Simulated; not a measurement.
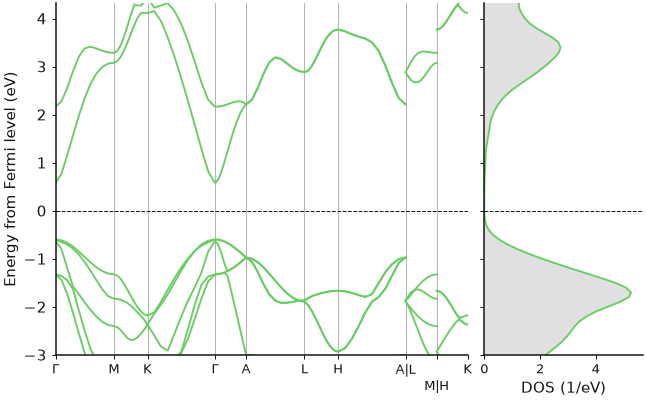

Band structure and density of states. Energies are counted from the Fermi level. The DOS curve is built from the levels of the k mesh with Gaussians 0.55 eV wide, which also blur the band edges; ripples of that width can come from the mesh.

Question: Which of these calculations gave it?
A. wurtzite InP, space group P6_3mc, 4 atoms in the cell (a = 4.168 Å, c = 6.840 Å (hexagonal axes)); PBE0
B. wurtzite CdS, space group P6_3mc, 4 atoms in the cell, relaxed with r2SCAN (a = 4.165 Å, c = 6.766 Å (hexagonal axes)); PBE
C. NaBi, space group P4/mmm, 2 atoms in the cell (a = 3.405 Å, c = 4.867 Å (tetragonal axes)); BLYP

Answer: B. A semiconductor. The gap along this path is 1.17 eV and direct: both edges lie at Γ. Two bands meet at the valence-band top at Γ: it is doubly degenerate (spin aside). The next level lies only 0.04 eV lower. The top valence band spans 1.6 eV and the lowest conduction band 3.7 eV. A hexagonal (primitive) lattice: the path Γ–M–K–Γ–A–L–H–A|L–M|H–K runs through the special points of its Brillouin zone.

Level of theory: PBE, built-in PAW set, no spin polarisation, no spin-orbit coupling, 12×12×4 k mesh, 420 eV cutoff, Fermi-Dirac smearing of 0.02 eV.

LDA, GGA and most meta-GGA functionals understate gaps.

Wall-clock times: BLYP band structure (2 atoms), 6 s on 2 threads of Intel Xeon at 2.5 GHz (Skylake/Cascade Lake); PBE band structure (4 atoms), 26 s on 2 threads (processor not recorded); PBE0 band structure (4 atoms), 6.9 min on 2 threads of Intel Xeon at 2.5 GHz (Skylake/Cascade Lake). This isn't a like-for-like benchmark. Some hosts were shared, and the program was a development build.
